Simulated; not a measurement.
**A series of single points on Tl**

System: Tl (2 atoms in the cell).
Method: Kohn-Sham DFT of a periodic cell, BPBE, built-in PAW, spin-polarised.

The 6 runs differ only in the geometry, by an even scaling of the cell at fixed fractional positions. The structure derives from an entry of the Crystallography Open Database.

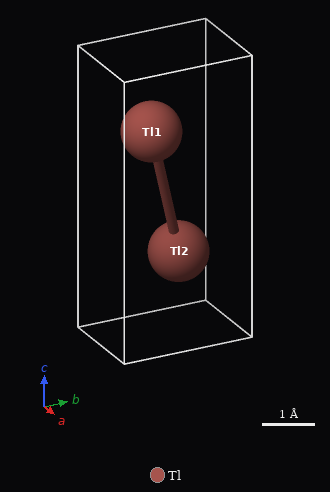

Figure 1. The structure of run 4 (ball-and-stick view of the cell of the calculation, seen slightly off an axis; atoms are numbered from 1 in the order of the input).

**Input of run 4**
```yaml
crystal:
  lattice:
    - [3.4788880842, 0.0, 0.0]
    - [-1.7394440421, 3.0128054579, 0.0]
    - [0.0, 0.0, 5.5615904703]
  atoms:
    - { symbol: Tl, position: [0.6666666667, 0.3333333333, 0.75], spin: 0.05 }
    - { symbol: Tl, position: [0.3333333333, 0.6666666667, 0.25], spin: 0.16 }
hamiltonian:
  xc: { exchange: b88, correlation: pbe }
  pseudopotentials: { kind: paw }
magnetization:
  spin_polarized: true
kpoints:
  mp_grid: { grid: [9, 9, 5] }
scf:
  occupations: { method: cold, width: 0.15 }
output:
  forces: true
  stress: true
  eigenvalues: true
```

Command:
```bash
dft run input.yaml --threads 1 --pin off --max-ram 2560MiB --backend cpu --events-out ev --progress --plain --runs-dir out
```

Lattice vectors (Å) and fractional positions of run 4:
```
   3.478888    0.000000    0.000000
  -1.739444    3.012805    0.000000
   0.000000    0.000000    5.561590
Tl  0.666667  0.333333  0.750000
Tl  0.333333  0.666667  0.250000
```

Run 5 differs from it as follows:
```diff
-    - [3.4788880842, 0.0, 0.0]
-    - [-1.7394440421, 3.0128054579, 0.0]
-    - [0.0, 0.0, 5.5615904703]
+    - [3.5014788996, 0.0, 0.0]
+    - [-1.7507394498, 3.0323696779, 0.0]
+    - [0.0, 0.0, 5.5977057061]
```

**Results, with one run withheld**

| run | volume per atom (Å³) | free energy per atom, from the lowest run given (meV) | pressure (GPa) |
| --- | --- | --- | --- |
| 1 | 27.432 | 51.36 | 5.16 |
| 2 | 28.003 | 34.86 | 4.12 |
| 3 | 28.575 | 21.84 | 3.20 |
| 4 | 29.146 | 11.91 | 2.38 |
| 5 | 29.718 | ? | ? |
| 6 | 30.289 | 0.00 | 1.01 |

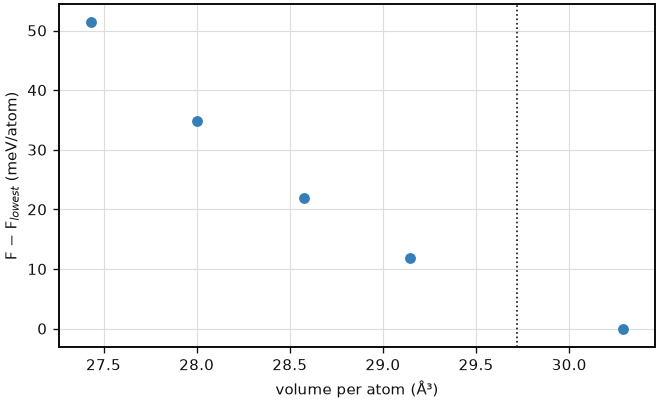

Figure 2. Free energy per atom of the runs given; the dotted line marks run 5.

What should run 5 give?

A cubic polynomial in V^(−2/3) (the Birch–Murnaghan form), fitted to the 5 runs given, misses them by at most 0.01 meV per atom. With x = V^(−2/3) − 0.10678 Å⁻², it reads F = 20.183 + 7720.8 x + 6.6329e+05 x² + 4.324e+06 x³ (meV per atom). At run 5 it gives 4.73 meV per atom, and the run itself gives 4.73. The slope of the fit gives a pressure −dF/dV of 1.66 GPa there, and the run prints 1.66 GPa. The fit has no minimum inside this range.

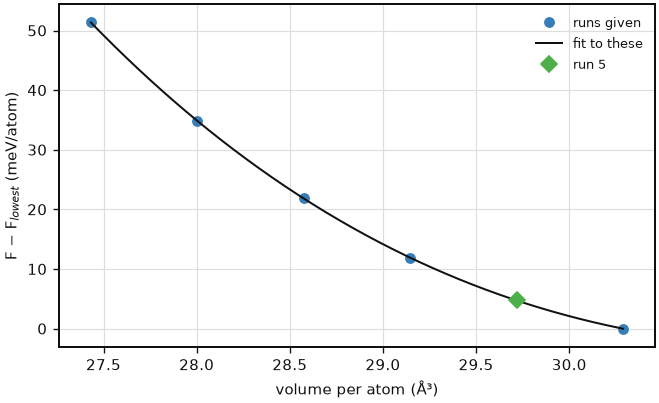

Figure 3. The fit and the withheld run.

**Output, shortened to warnings, some set-up lines, iterations and results (run 5)**
```
WARN: the starting moments were not kept: the SCF closed with an absolute magnetisation of 1.8e-5 μB, where they sum to 0.21 μB in size (2 sites). That is at most 0.1 of that sum. Measured as dr2_m measures the in/out step, that magnetisation stands 1.5e-11 eV from none, at or under the dr2_threshold of 1.0e-7 eV: it is no larger than a step whose dr2_m would equal this threshold. The system may …
Basis set: ecut = 420 eV, 1117 PW (Γ), exchange–correlation on 48×48×80 points (8 copies of the dense FFT grid, shifted against one another)
Symmetry: 12 space group operations
k-points: 36 of 405 (time reversal used)
Initial density: superposition of atomic densities (chi_scale 0.1, normalization cell)
[...]
SCF iter   1: F=—  HF=-22973.995596 eV  |F-HF|=—  |Δ(HF+E_count)|=         —  Δρ=9.47e-3 (↑9.47e-3 ↓4.36e-3)  dr2=1.22e-1  dr2_m=1.08e-2  M=0.034 μB ∫|m|=0.034 μB  β_m=0.30  …
SCF iter   2: F=—  HF=-22973.970894 eV  |F-HF|=—  |Δ(HF+E_count)|=   2.47e-2  S|Δr|=    0.00e0  Δρ=6.60e-3 (↑6.60e-3 ↓3.39e-3)  dr2=6.19e-2  dr2_m=5.44e-3  M=0.027 μB …
SCF iter   3: F=—  HF=-22973.951006 eV  |F-HF|=—  |Δ(HF+E_count)|=   1.99e-2  S|Δr|=    0.00e0  Δρ=3.13e-3 (↑2.45e-3 ↓3.13e-3)  dr2=4.06e-3  dr2_m=2.74e-3  M=0.022 μB …
SCF iter   4: F=—  HF=-22973.951088 eV  |F-HF|=—  |Δ(HF+E_count)|=   8.17e-5  S|Δr|=    0.00e0  Δρ=1.84e-3 (↑1.51e-3 ↓1.84e-3)  dr2=4.22e-4  dr2_m=1.39e-3  M=0.018 μB …
SCF iter   5: F=—  HF=-22973.951380 eV  |F-HF|=—  |Δ(HF+E_count)|=   2.93e-4  S|Δr|=    0.00e0  Δρ=1.17e-3 (↑1.17e-3 ↓1.14e-3)  dr2=4.06e-5  dr2_m=7.03e-4  M=0.015 μB …
SCF iter   6: F=—  HF=-22973.951559 eV  |F-HF|=—  |Δ(HF+E_count)|=   1.78e-4  S|Δr|=    0.00e0  Δρ=8.17e-4 (↑8.17e-4 ↓8.03e-4)  dr2=1.21e-6  dr2_m=3.57e-4  M=0.012 μB …
SCF iter   7: F=—  HF=-22973.951618 eV  |F-HF|=—  |Δ(HF+E_count)|=   5.93e-5  S|Δr|=    0.00e0  Δρ=5.81e-4 (↑5.81e-4 ↓5.74e-4)  dr2=6.18e-7  dr2_m=1.81e-4  M=0.010 μB …
SCF iter   8: F=—  HF=-22973.951650 eV  |F-HF|=—  |Δ(HF+E_count)|=   3.16e-5  S|Δr|=    0.00e0  Δρ=4.16e-4 (↑4.16e-4 ↓4.09e-4)  dr2=4.33e-7  dr2_m=9.25e-5  M=0.008 μB …
SCF iter   9: F=—  HF=-22973.951692 eV  |F-HF|=—  |Δ(HF+E_count)|=   4.24e-5  S|Δr|=    0.00e0  Δρ=2.92e-5 (↑2.92e-5 ↓2.85e-5)  dr2=4.43e-8  dr2_m=4.44e-7  M=0.003 μB …
SCF iter  10: F=—  HF=-22973.951694 eV  |F-HF|=—  |Δ(HF+E_count)|=   1.77e-6  S|Δr|=    0.00e0  Δρ=1.50e-5 (↑1.50e-5 ↓1.45e-5)  dr2=9.95e-9  dr2_m=1.16e-7  M=0.001 μB …
SCF iter  11: F=—  HF=-22973.951694 eV  |F-HF|=—  |Δ(HF+E_count)|=   6.66e-7  S|Δr|=    0.00e0  Δρ=1.42e-6 (↑1.26e-6 ↓1.42e-6)  dr2=6.41e-10  dr2_m=7.63e-10  M=0.000 μB …
SCF iter  12: F=-22973.951694 eV  HF=-22973.951694 eV  |F-HF|=7.64e-11  |Δ(HF+E_count)|=   4.77e-9  S|Δr|=    0.00e0  Δρ=2.41e-7 (↑2.41e-7 ↓2.11e-7)  dr2=2.22e-11  …
SCF 1 converged in 12 iterations: F = -22973.951694 eV  dr2 = 2.22e-11
WARN: the starting moments were not kept: the SCF closed with an absolute magnetisation of 1.8e-5 μB, where they sum to 0.21 μB in size (2 sites). That is at most 0.1 of that sum. Measured as dr2_m measures the in/out step, that magnetisation stands 1.5e-11 eV from none, at or under the …
this state was not tested for a lower state beside it, because cold or Methfessel-Paxton smearing, or corrected tetrahedra, fill the levels in a way that the test cannot read (fill_not_monotonic; see scf.lower_state_search)
SCF converged after 12 iterations
Magnetization: 0.0000 μB (13.0000 up, 13.0000 down)
Absolute magnetization: 0.0000 μB (∫|ρ↑−ρ↓|, with the PAW one-centre terms)
Spin contamination: 0.0000 ħ² per cell (⟨S²⟩ above its minimum at these occupations)
Per-site moments (μB) at R_I (Å): [(5.765063462714558e-6, 1.4241924438721485), (4.065744842278751e-6, 1.4241924438721485)]
Free energy (F): -22973.951694 eV
Harris-Foulkes:  -22973.951694 eV  (|F-HF|=7.64e-11)
Internal energy: -22973.946540 eV  (E = F + TS)
E sigma→0 (E₀):  -22973.949976 eV
Entropy (-TS):   -0.005155 eV (-2.577 meV/atom)
Fermi energy:    9.809644 eV
[...]
```

The program warns: starting moments were lost or changed; no lower state was ruled out. Points of doubt noted for this run: forces on files of another functional. Spin–orbit coupling is left out, which matters for Tl.

Cost: 6 timed runs behind this (BPBE single point; inputs of 2 atoms) took 6 to 6.9 s of wall time each (median 6.7 s), on one thread of AMD EPYC 7B13 (Zen 3). The hosts were shared, and the program was a development build.
